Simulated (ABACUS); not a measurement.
Geometry relaxation, with input and output: CaF$_{2}$ (part 1 of 2)

System: CaF$_{2}$ (3 atoms in the cell).
Method: Kohn-Sham DFT of a periodic cell, LDA, PseudoDojo NC SR 0.4.1 LDA stringent, no spin polarisation (ABACUS 3.10.1).

The structure derives from an entry of the Crystallography Open Database.

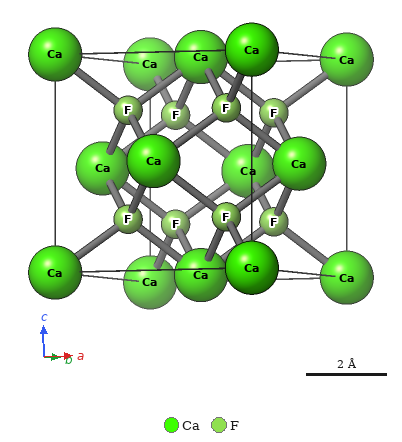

The starting structure (ball-and-stick view of the cell 4 times as large as that of the calculation, set on its symmetry axes, seen at an oblique angle).

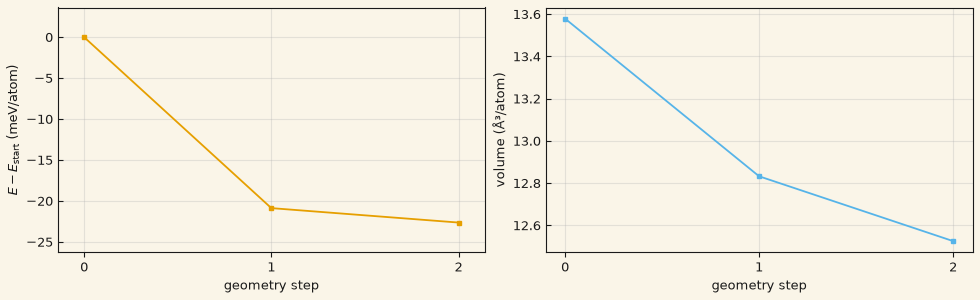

Progress of the relaxation, step by step (steps are counted from 0).

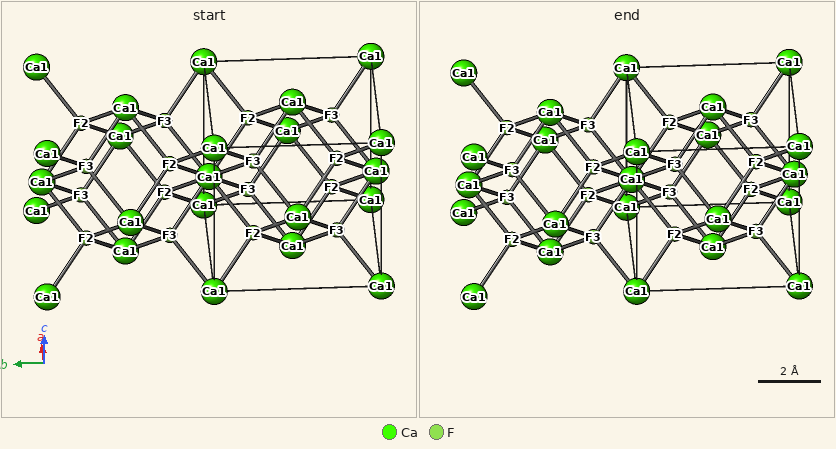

Before (left) and after (right) the relaxation, at one scale (ball-and-stick view of the cell 4 times as large as that of the calculation, set on its symmetry axes, repeated 1 × 2 × 1, seen at an oblique angle). After 2 geometry steps the energy has fallen by 22.6 meV per atom. All forces vanish by symmetry, so only the cell relaxes. Pressure: −6.67 GPa at the start and 0.24 GPa at the end. No atom moves by more than 0.005 Å relative to the cell. The volume changes by −7.8 %, with a = b = c 5.462 → 5.317 Å (−2.7 %). Among the contacts that change: Ca1–F2 2.365 → 2.302 Å. The space group stays Fm-3m (No. 225). (Atoms are counted from 1 in the order of the input.)

The input that produced these results follows, with the program's output.

## Input
```python
"""Relaxation by an ASE optimiser with ABACUS as a small file-based calculator."""
import re
import subprocess
import numpy as np
from ase.calculators.calculator import Calculator, all_changes
from ase.filters import FrechetCellFilter
from ase.io import read
from ase.optimize import BFGSLineSearch
from ase.stress import full_3x3_to_voigt_6_stress
from ase.units import Bohr, GPa

atoms = read("CaF2.cif")
atoms = atoms[(-atoms.numbers).argsort(kind="stable")]  # ABACUS lists atoms element by element
pseudo = {'Ca': 'Ca.upf', 'F': 'F.upf'}
orbital = {}
magmoms = None
kmesh = [6, 6, 6]
params = {
    'suffix': 'CaF2',
    'calculation': 'scf',
    'basis_type': 'pw',
    'pseudo_dir': './',
    'symmetry': 1,
    'dft_functional': 'pz',
    'ecutwfc': 84,
    'pseudo_rcut': 10,
    'nspin': 1,
    'nbands': 16,
    'ks_solver': 'dav',
    'smearing_method': 'fd',
    'smearing_sigma': 0.00367493,
    'scf_thr': 1e-08,
    'scf_nmax': 100,
    'mixing_type': 'broyden',
    'mixing_beta': 0.7,
    'cal_force': 1,
    'cal_stress': 1,
    'kpar': 4,
}


def write_input(atoms):
    symbols = atoms.get_chemical_symbols()
    elements = list(dict.fromkeys(symbols))
    lines = ["ATOMIC_SPECIES"] + [f"{e} {atoms.get_masses()[symbols.index(e)]:.4f} {pseudo[e]}" for e in elements]
    if orbital:
        lines += ["", "NUMERICAL_ORBITAL"] + [orbital[e] for e in elements]
    lines += ["", "LATTICE_CONSTANT", f"{1 / Bohr:.10f}", "", "LATTICE_VECTORS"]
    lines += [" ".join(f"{x:.10f}" for x in v) for v in atoms.cell]
    lines += ["", "ATOMIC_POSITIONS", "Direct"]
    for e in elements:
        lines += ["", e, "0.0", str(symbols.count(e))]
        for i, p in enumerate(atoms.get_scaled_positions(wrap=False)):
            if symbols[i] == e:
                mag = "" if magmoms is None else " mag " + " ".join(str(x) for x in (magmoms[i] if isinstance(magmoms[i], list) else [magmoms[i]]))
                lines.append(" ".join(f"{x:.10f}" for x in p) + " 1 1 1" + mag)
    open("STRU", "w").write("\n".join(lines) + "\n")
    open("KPT", "w").write("K_POINTS\n0\nGamma\n%d %d %d 0 0 0\n" % tuple(kmesh))
    open("INPUT", "w").write("INPUT_PARAMETERS\n" + "".join(f"{k:<20s}{v}\n" for k, v in params.items()))


class Abacus(Calculator):
    implemented_properties = ["energy", "free_energy", "forces", "stress"]

    def calculate(self, atoms=None, properties=("energy",), system_changes=all_changes):
        super().calculate(atoms, properties, system_changes)
        write_input(self.atoms)
        subprocess.run(['mpirun', '-np', '4', 'abacus'], check=True)
        log = open("OUT.CaF2/running_scf.log").read()
        if "charge density convergence is achieved" not in log:
            raise RuntimeError("SCF not converged")
        rows = lambda title, n: np.array([l.split()[-3:] for l in log.split(title)[-1].split("\n")[2:2 + n]], float)
        energy = float(re.findall(r"FINAL_ETOT_IS (\S+)", log)[-1])
        stress = -rows("TOTAL-STRESS", 3) / 10 * GPa  # ABACUS prints kbar, compression positive
        self.results = dict(energy=energy, free_energy=energy, forces=rows("TOTAL-FORCE", len(self.atoms)), stress=full_3x3_to_voigt_6_stress(stress))


atoms.calc = Abacus()
opt = BFGSLineSearch(FrechetCellFilter(atoms), logfile="opt.log", trajectory="relax.traj")
print("optimiser converged:", opt.run(fmax=0.03, steps=60))
```

## File CaF2.cif
```
data_CaF2
_cell_length_a 3.86221724
_cell_length_b 3.86221724
_cell_length_c 3.86221724
_cell_angle_alpha 60.00000000
_cell_angle_beta 60.00000000
_cell_angle_gamma 60.00000000
_space_group_name_H-M_alt 'P1'
_space_group_name_Hall 'P 1'
_space_group_IT_number 1
loop_
_space_group_symop_operation_xyz
'x,y,z'
loop_
_atom_site_label
_atom_site_type_symbol
_atom_site_symmetry_multiplicity
_atom_site_Wyckoff_symbol
_atom_site_fract_x
_atom_site_fract_y
_atom_site_fract_z
_atom_site_occupancy
Ca1 Ca 1 a 0.0000000000 0.0000000000 0.0000000000 1
F1 F 1 a 0.7500000000 0.7500000000 0.7500000000 1
F2 F 1 a 0.2500000000 0.2500000000 0.2500000000 1
```

## File INPUT
```
INPUT_PARAMETERS
suffix              CaF2
calculation         scf
basis_type          pw
pseudo_dir          ./
symmetry            1
dft_functional      pz
ecutwfc             84
pseudo_rcut         10
nspin               1
nbands              16
ks_solver           dav
smearing_method     fd
smearing_sigma      0.00367493
scf_thr             1e-08
scf_nmax            100
mixing_type         broyden
mixing_beta         0.7
cal_force           1
cal_stress          1
kpar                4
```

## File STRU
```
ATOMIC_SPECIES
Ca 40.0780 Ca.upf
F 18.9984 F.upf

LATTICE_CONSTANT
1.8897261258

LATTICE_VECTORS
3.7596500878 0.0000000000 0.0000000000
1.8798250439 3.2559524854 -0.0000000000
1.8798250439 1.0853174951 3.0697414422

ATOMIC_POSITIONS
Direct

Ca
0.0
1
0.0000000000 0.0000000000 0.0000000000 1 1 1

F
0.0
2
0.7500000000 0.7500000000 0.7500000000 1 1 1
0.2500000000 0.2500000000 0.2500000000 1 1 1
```

## File KPT
```
K_POINTS
0
Gamma
6 6 6 0 0 0
```

Launch command:
```bash
OMP_NUM_THREADS=1 python run_abacus.py > log
```

## The program's output
```
ABACUS v3.10.1

               Atomic-orbital Based Ab-initio Computation at UStc

 ------------------------------------------------------------------------------------

 READING GENERAL INFORMATION
                           global_out_dir = OUT.CaF2/
                           global_in_card = INPUT
                               pseudo_dir = ./
                              orbital_dir =
                                    DSIZE = 4
                                    GSIZE = 1

 READING UNITCELL INFORMATION
                                    ntype = 2
                  lattice constant (Bohr) = 1.88973
              lattice constant (Angstrom) = 1

 READING ATOM TYPE 1
                               atom label = Ca
                      L=0, number of zeta = 1
                      L=1, number of zeta = 1
                      L=2, number of zeta = 1
             number of atom for this type = 1

 READING ATOM TYPE 2
                               atom label = F
                      L=0, number of zeta = 1
                      L=1, number of zeta = 1
                      L=2, number of zeta = 1
             number of atom for this type = 2

                        TOTAL ATOM NUMBER = 3
DIRECT COORDINATES
    atom                   x                   y                   z     mag                  vx                  vy                  vz
taud_Ca1            0.0000000000        0.0000000000        0.0000000000  0.0000        0.0000000000        0.0000000000        0.0000000000
taud_F1            0.7500000000        0.7500000000        0.7500000000  0.0000        0.0000000000        0.0000000000        0.0000000000
taud_F2            0.2500000000        0.2500000000        0.2500000000  0.0000        0.0000000000        0.0000000000        0.0000000000

                          Volume (Bohr^3) = 253.585
                             Volume (A^3) = 37.5774

 Lattice vectors: (Cartesian coordinate: in unit of a_0)
             +3.75965                  +0                  +0
             +1.87983            +3.25595                  -0
             +1.87983            +1.08532            +3.06974
 Reciprocal vectors: (Cartesian coordinate: in unit of 2 pi/a_0)
            +0.265982           -0.153565           -0.108587
                   -0            +0.30713           -0.108587
                   -0                  +0            +0.32576
 The esolver type has been set to : ksdft_pw

                PAO radial cut off (Bohr) = 10

 Read in pseudopotential file is Ca.upf
                     pseudopotential type = NC
          exchange-correlation functional = SLAPWNOGXNOGC
                 nonlocal core correction = 1
                        valence electrons = 10
                                     lmax = 2
                           number of zeta = 3
                     number of projectors = 6
                           L of projector = 0
                           L of projector = 0
                           L of projector = 1
                           L of projector = 1
                           L of projector = 2
                           L of projector = 2
 XC functional updated to : pz
          exchange-correlation functional = PZ
                PAO radial cut off (Bohr) = 10

 Read in pseudopotential file is F.upf
                     pseudopotential type = NC
          exchange-correlation functional = SLA PW NOGXNOGC
                 nonlocal core correction = 1
                        valence electrons = 7
                                     lmax = 2
                           number of zeta = 2
                     number of projectors = 5
                           L of projector = 0
                           L of projector = 0
                           L of projector = 1
                           L of projector = 1
                           L of projector = 2
 XC functional updated to : pz
          exchange-correlation functional = PZ
     initial pseudo atomic orbital number = 13

 SETUP THE ELECTRONS NUMBER
            electron number of element Ca = 10
      total electron number of element Ca = 10
             electron number of element F = 7
       total electron number of element F = 14
            AUTOSET number of electrons:  = 24
                           occupied bands = 12
                                   NBANDS = 16
                                   NLOCAL = 27

%%%%%%%%%%%%%%%%%%%%%%%%%%%%%%%%%%%%%%%%%%%%%%%%%%%%%%%%%%%%%%%%%%%%%%%%%%%%%%%%%%%%%%%%%%%%%%%%%%%%%%%%%%
 Warning: the number of valence electrons in pseudopotential > 2 for Ca: [Ar] 4s2
 Pseudopotentials with additional electrons can yield (more) accurate outcomes, but may be less efficient.
 If you're confident that your chosen pseudopotential is appropriate, you can safely ignore this warning.
%%%%%%%%%%%%%%%%%%%%%%%%%%%%%%%%%%%%%%%%%%%%%%%%%%%%%%%%%%%%%%%%%%%%%%%%%%%%%%%%%%%%%%%%%%%%%%%%%%%%%%%%%%

 SETUP THE PLANE WAVE BASIS
 energy cutoff for charge/potential (unit:Ry) = 336
            fft grid for charge/potential = [ 45, 45, 45 ]
                        fft grid division = [ 1, 1, 1 ]
        big fft grid for charge/potential = [ 45, 45, 45 ]
                                     nbxx = 91125
                                     nrxx = 91125

 SETUP PLANE WAVES FOR CHARGE/POTENTIAL
                    number of plane waves = 26469
                         number of sticks = 1159

 PARALLEL PW FOR CHARGE/POTENTIAL
     PROC   COLUMNS(POT)             PW
        1           1159          26469
 --------------- sum -------------------
        1           1159          26469
                            number of |g| = 290
                                  max |g| = 30.3856
                                  min |g| = 0

----------- Double Check Mixing Parameters Begin ------------
mixing_type: broyden
mixing_beta: 0.7
mixing_gg0: 1
mixing_gg0_min: 0.1
mixing_ndim: 8
----------- Double Check Mixing Parameters End ------------

 LATTICE VECTORS: (CARTESIAN COORDINATE: IN UNIT OF A0)
             +3.75965                  +0                  +0
             +1.87983            +3.25595                  -0
             +1.87983            +1.08532            +3.06974
                       right hand lattice = 1
                                   NORM_A = 3.75965
                                   NORM_B = 3.75965
                                   NORM_C = 3.75965
                           ALPHA (DEGREE) = 60
                           BETA  (DEGREE) = 60
                           GAMMA (DEGREE) = 60

 The lattice vectors have been changed (STRU_SIMPLE.cif)

(for optimal symmetric configuration:)
                             BRAVAIS TYPE = 3
                     BRAVAIS LATTICE NAME = 03. Cubic F (face-centered)
                                    ibrav = 3
                                    IBRAV = 3
                                  BRAVAIS = FACE CENTERED CUBIC
                       LATTICE CONSTANT A = 5.31695
Original cell was already a primitive cell.
                        ROTATION MATRICES = 48
              PURE POINT GROUP OPERATIONS = 48
                   SPACE GROUP OPERATIONS = 48
                              POINT GROUP = O_h
               POINT GROUP IN SPACE GROUP = O_h

 SETUP K-POINTS
                                    nspin = 1
                   Input type of k points = Monkhorst-Pack(Gamma)
                                   nkstot = 216
                       right hand lattice = 1
(for reciprocal lattice: )
                             BRAVAIS TYPE = 2
                     BRAVAIS LATTICE NAME = 02. Cubic I (body-centered)
                                    ibrav = 2
                       right hand lattice = 1
(for k-lattice: )
                             BRAVAIS TYPE = 2
                     BRAVAIS LATTICE NAME = 02. Cubic I (body-centered)
                                    ibrav = 2
                       right hand lattice = 1
                        ROTATION MATRICES = 48
                               nkstot_ibz = 16
K-POINTS REDUCTION ACCORDING TO SYMMETRY
     IBZ    DIRECT_X    DIRECT_Y    DIRECT_Z  WEIGHT  ibz2bz
       1  0.00000000  0.00000000  0.00000000  0.0046       0
       2  0.16666667  0.16666667  0.16666667  0.0370       1
       3  0.33333333  0.33333333  0.33333333  0.0370       2
       4  0.50000000  0.50000000  0.50000000  0.0185       3
       5  0.16666667  0.16666667  0.00000000  0.0278       7
       6  0.33333333  0.33333333  0.16666667  0.1111       8
       7  0.50000000  0.50000000  0.33333333  0.1111       9
       8  0.50000000  0.33333333  0.33333333  0.1111      10
       9  0.33333333  0.16666667  0.16666667  0.0556      11
      10  0.33333333  0.33333333  0.00000000  0.0278      14
      11  0.50000000  0.50000000  0.16666667  0.1111      15
      12 -0.33333333  0.33333333  0.33333333  0.0556      16
      13  0.50000000  0.50000000  0.00000000  0.0139      21
      14  0.50000000  0.33333333  0.16666667  0.1111      51
      15  0.50000000  0.33333333 -0.33333333  0.1111      52
      16  0.50000000  0.33333333 -0.16666667  0.0556      58

                               nkstot now = 16
[... K-POINTS DIRECT COORDINATES: 16 rows ...]

           k-point number in this process = 4
       minimum distributed K point number = 4
[... stars of the k points ...]

[... K-POINTS CARTESIAN COORDINATES: 4 rows ...]

[... K-POINTS DIRECT COORDINATES: 4 rows ...]
```
